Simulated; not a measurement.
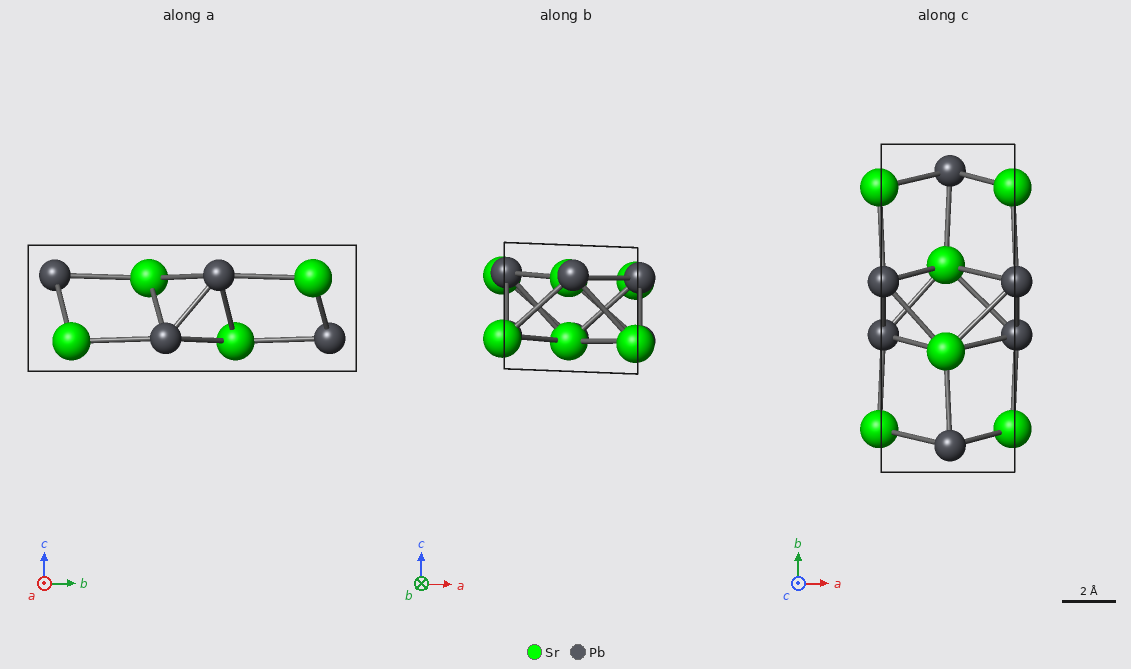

Structure drawing (ball-and-stick), viewed along the a axis, along the b axis and along the c axis. The conventional unit cell is drawn as a box.

The box has a = 5.07 Å, b = 12.47 Å, c = 4.80 Å, α = 90.00°, β = 92.24°, γ = 90.00°.

Determine the stoichiometry.

SrPb. The cell holds 4 Sr, 4 Pb, counting shared atoms by their share.

What are the crystal system and the lattice centring?

Base-centred monoclinic.

Space group?

Cc (No. 9), with Sr on 4a and Pb on 4a.

Source of the structure: a structure as deposited in the Crystallography Open Database. The cell was then strained or its atoms displaced on purpose. It was the input of a calculation with the program.

Time and hardware: the PBE single point behind this (4 atoms in its input) took 37 s of wall time on one thread (processor not recorded). The program was a development build.
